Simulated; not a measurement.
A series of calculations on Ti3C2

## 1. Relaxation

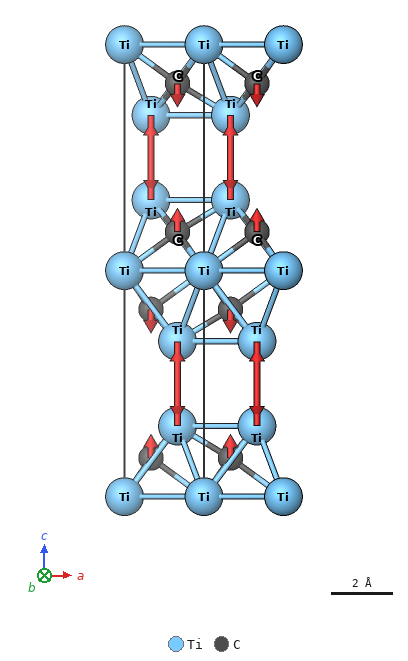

This is a relaxation of solid Ti3C2 (set up in P6_3/mmc). The starting structure is drawn; red arrows show the displacements (the part carried along by the change of the cell is left out), 100 times their true length.

Style: ball-and-stick. Shown: the cell of the calculation, repeated 2 × 1 × 1 with one cell outlined, along the b axis.

Case: volume × 0.97, shape and atoms relaxed.

Theory: DFT PBEsol, scalar-relativistic, plane waves, PAW. Settings: plane-wave cutoff 420 eV; k-point mesh 12 × 12 × 4; occupations gaussian; smearing width 0.1 eV; no spin polarisation; cell relaxed at fixed volume; force threshold 0.01 eV/Å; at most 30 steps.

**Atoms of which element are displaced furthest, and by how much?**

Titanium: up to 0.026 Å, against 0.008 Å for carbon.

**Describe the change and its energy.**

After 4 accepted moves (5 points after the start) the energy has fallen by 2.1 meV per atom. Largest force component: 0.44 eV/Å at the start, 0.0057 eV/Å at the end. The pressure goes from 6.78 to 4.83 GPa. The SCF was repeated once at an unchanged geometry on a basis and grid sized afresh for the cell, which shifted the energy by less than 0.05 meV per atom at most. The largest moves relative to the cell, 0.026 Å, are those of Ti atoms. By element the largest moves are Ti 0.026 Å, C 0.008 Å. The drawn cell changes at constant volume: a = b 3.011 → 3.015 Å (+0.1 %), c 14.833 → 14.800 Å (−0.2 %). Near-neighbour distances that change, for instance: Ti–Ti 2.782 → 2.725 Å, Ti–Ti 2.897 → 2.914 Å, C–Ti 2.030 → 2.039 Å, C–Ti 2.153 → 2.158 Å. The space group stays P6_3/mmc (No. 194). Cost: 34 s on 2 threads of Intel(R) Xeon(R) 6975P-C (Granite Rapids), on a shared host, peak memory 0.67 GiB.

## 2. Relaxation

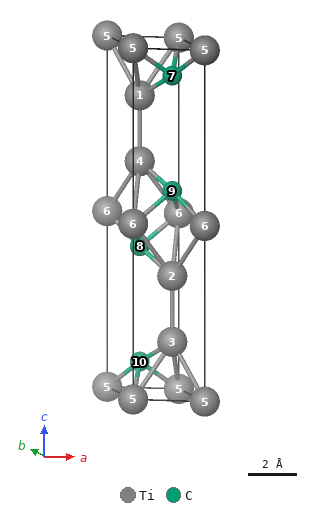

This is the input geometry for a relaxation of crystalline Ti3C2 (set up in P6_3/mmc). The picture is a ball-and-stick view of the cell of the calculation, seen slightly off an axis.

These are results of DFT PBEsol, scalar-relativistic, plane waves, PAW, not measurements.

The input:
```yaml
crystal:
  lattice:
    - [3.0666049652, 0.0, 0.0]
    - [-1.5333024826, 2.6557578032, 0.0]
    - [0.0, 0.0, 15.11715007]
  atoms:
    - { symbol: Ti, position: [0.33333333, 0.66666667, 0.84387771] }
    - { symbol: Ti, position: [0.66666667, 0.33333333, 0.34387771] }
    - { symbol: Ti, position: [0.66666667, 0.33333333, 0.15612229] }
    - { symbol: Ti, position: [0.33333333, 0.66666667, 0.65612229] }
    - { symbol: Ti, position: [0.0, 0.0, 0.0] }
    - { symbol: Ti, position: [0.0, 0.0, 0.5] }
    - { symbol: C, position: [0.66666667, 0.33333333, 0.91410376] }
    - { symbol: C, position: [0.33333333, 0.66666667, 0.41410376] }
    - { symbol: C, position: [0.66666667, 0.33333333, 0.58589624] }
    - { symbol: C, position: [0.33333333, 0.66666667, 0.08589624] }
basis:
  ecutwfc: 420
kpoints:
  mp_grid: { grid: [12, 12, 4] }
hamiltonian:
  xc: pbesol
scf:
  occupations: { method: gaussian, width: 0.1 }
output:
  forces: true
  stress: true
  eigenvalues: true
  write_density: true
  write_potential: true
  elf: true
  volumetric_format: npy
relax:
  adjacent_minimum: "off"
  f_tol: 0.005
  max_steps: 80
  cell: { stress_tol: 0.05 }
```

Command:
```bash
dft run input.yaml --threads 2 --pin off --max-ram 5120MiB --backend cpu --events-out ev --progress --plain --runs-dir out
```

### Where does the relaxation end?

After 4 accepted moves (5 points after the start) the energy has fallen by 4.7 meV per atom. The largest force component goes from 0.27 to 0.0034 eV/Å. Pressure: −4.85 GPa at the start and −0.03 GPa at the end. The SCF was repeated once at an unchanged geometry on a basis and grid sized afresh for the cell, which shifted the energy by 0.3 meV per atom at most. The largest moves relative to the cell, 0.004 Å, are those of C7, C8, C9 and C10. C8 goes along +c. By element the largest moves are C 0.004 Å, Ti 0.001 Å. Cell: a = b 3.067 → 3.042 Å (−0.8 %), c 15.117 → 14.985 Å (−0.9 %). Volume −2.5 %. Near-neighbour distances that change, for instance: Ti1–Ti4 2.838 → 2.811 Å, Ti1–Ti1 3.067 → 3.042 Å, Ti1–Ti5 2.950 → 2.926 Å, Ti5–C10 2.196 → 2.175 Å. The space group stays P6_3/mmc (No. 194). Cost: 38 s on 2 threads of Intel(R) Xeon(R) 6975P-C (Granite Rapids) (shared host), peak memory 0.66 GiB.

Step by step:

```json
{"step": "0", "E − E(0), meV/atom": "0.00", "largest force component, eV/Å": "0.2693", "pressure, GPa": "-4.85", "volume, Å³/atom": "12.312", "note": ""}
{"step": "1", "E − E(0), meV/atom": "-4.84", "largest force component, eV/Å": "0.0731", "pressure, GPa": "-0.24", "volume, Å³/atom": "11.997", "note": ""}
{"step": "2", "E − E(0), meV/atom": "-4.93", "largest force component, eV/Å": "0.0152", "pressure, GPa": "0.07", "volume, Å³/atom": "12.014", "note": ""}
{"step": "3", "E − E(0), meV/atom": "-4.96", "largest force component, eV/Å": "0.0111", "pressure, GPa": "0.02", "volume, Å³/atom": "12.011", "note": ""}
{"step": "4", "E − E(0), meV/atom": "-4.96", "largest force component, eV/Å": "0.0034", "pressure, GPa": "0.01", "volume, Å³/atom": "12.009", "note": ""}
{"step": "5", "E − E(0), meV/atom": "-4.65", "largest force component, eV/Å": "0.0034", "pressure, GPa": "-0.03", "volume, Å³/atom": "12.009", "note": "same geometry, new basis"}
```

The end point in the same view:

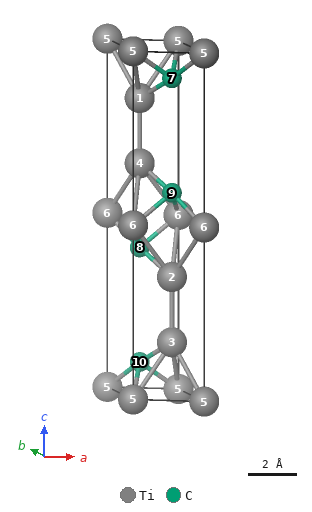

## 3. A change

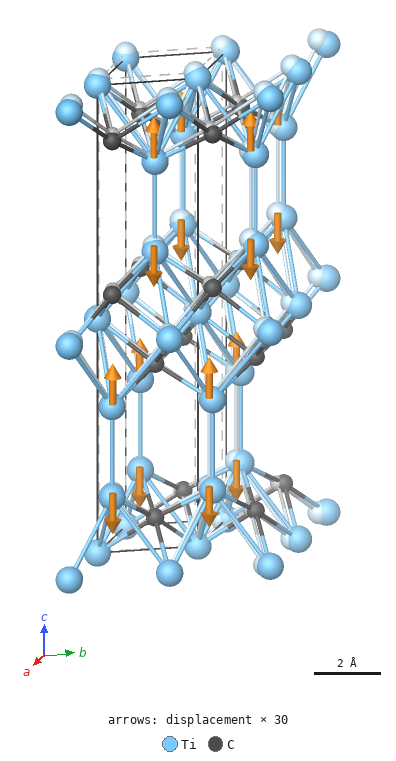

A crystal of Ti3C2 (set up in P6_3/mmc), drawn pale, and a changed version of it, drawn solid. The orange arrows show how the atoms are displaced (without the part that the change of the cell carries along), magnified 30 times. Style: ball-and-stick. Shown: the cell of the calculation, repeated 2 × 2 × 1 with one cell outlined, slightly off an axis.

Method: DFT PBEsol, scalar-relativistic, plane waves, PAW. Set-up: plane-wave cutoff 420 eV; k-point mesh 12 × 12 × 4; occupations gaussian; smearing width 0.1 eV; no spin polarisation.

### What was done to the structure, and with what result?

Biaxial strain in the a–b plane, +4.0 %, is applied. The c axis and the atoms are relaxed. Energy change: +49.7 meV per atom. Pressure: 0.0 GPa before, −10.2 GPa after. The principal stresses (compression positive) are 0.0 GPa along c and −15.2 GPa across it. Cell: a = b 3.042 → 3.164 Å (+4.0 %), c 14.985 → 14.829 Å (−1.0 %). Volume +7.0 %. The largest moves relative to the cell, 0.043 Å, are those of Ti atoms. Largest moves by element: Ti 0.043 Å, C 0.001 Å. Near-neighbour distances before and after: Ti–Ti 2.811 → 2.868 Å, C–Ti 2.175 → 2.225 Å, C–Ti 2.050 → 2.084 Å, Ti–Ti 2.926 → 2.916 Å. The space group stays P6_3/mmc (No. 194).

## 4. Series

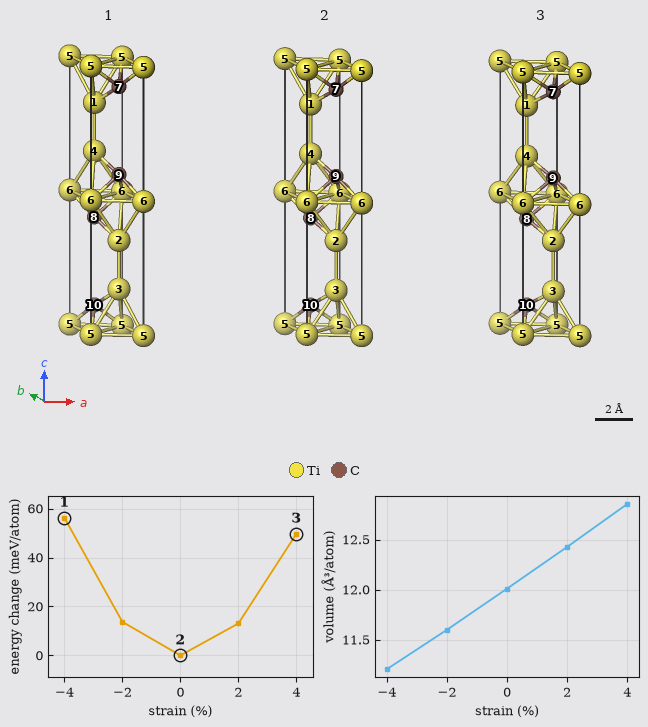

Members of a series of calculations on solid Ti3C2 (set up in P6_3/mmc), marked on the first curve. A ball-and-stick model of the cell of the calculation, seen slightly off an axis.

Theory: DFT PBEsol, scalar-relativistic, plane waves, PAW. Set-up: plane-wave cutoff 420 eV; k-point mesh 12 × 12 × 4; occupations gaussian; smearing width 0.1 eV; no spin polarisation.

**Describe the series.**

Biaxial strain in the a–b plane, c and atoms relaxed. 1 (strain −4.0 %): energy change 56.2 meV/atom, volume 11.21 Å³ per atom. 2 (strain 0.0 %): energy change 0.0 meV/atom, volume 12.01 Å³ per atom. 3 (strain 4.0 %): energy change 49.7 meV/atom, volume 12.85 Å³ per atom. The rest compares 1 with 3. Cell: a = b 2.920 → 3.164 Å (+8.3 %), c 15.171 → 14.829 Å (−2.3 %). Volume +14.7 %. Among the bonded contacts that change: Ti–Ti 2.920 → 3.164 Å, Ti–Ti 2.749 → 2.868 Å, C–Ti 2.132 → 2.225 Å.
